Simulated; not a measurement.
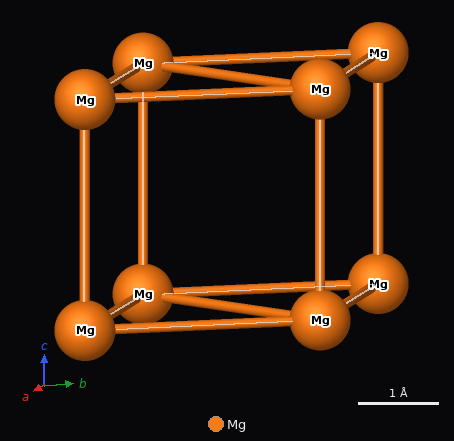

Ball-and-stick representation of a periodic structure, projected slightly off an axis. The parallelepiped is the conventional unit cell.

Edges and angles: a = 3.096 Å, b = 3.096 Å, c = 2.953 Å, α = 90.00°, β = 90.00°, γ = 120.00°.

### How many atoms are there in one cell?

1 (magnesium), counting shared atoms by their share.

### Give the prototype.

Simple hexagonal.

### Describe the bonded network.

The bonds build a three-dimensional framework.

Origin of the cell: a structure listed in the Materials Project. The cell was then strained or its atoms displaced on purpose. It went into a calculation with the program.

The LDA single point behind this took 1.8 s (wall time) on one thread (processor not recorded). The program was a development build.
